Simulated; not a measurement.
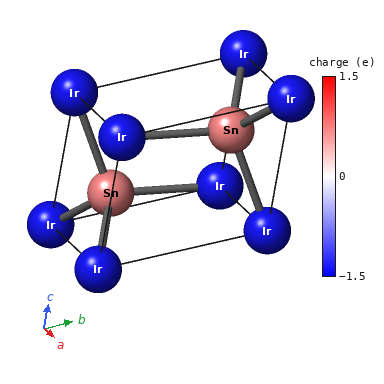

The crystal in a ball-and-stick representation, seen slightly off an axis. Lines trace the edges of the simulation cell. The atoms of this Sn2Ir cell are coloured by their Bader charge.

Method used: DFT, PAW plane waves, r2SCAN. It ran with 500 eV cutoff, 9×9×9 k-mesh, Fermi-Dirac smearing of 0.1 eV, no spin polarisation.

> Which element is the most positive, and which the most negative?

Most positive: Sn; most negative: Ir. Charges: about Sn +0.7 e; Ir -1.3 e.

The structure is a structure as deposited in the Crystallography Open Database, scaled to 104.6 % of the listed volume; no relaxation was done. A calculation with the program used it as input.

The run behind this (3 atoms in its input) took 47 s on one thread of Arm Neoverse V1, with a peak memory of 0.58 GiB. The host was shared with other jobs. The program was a development build.
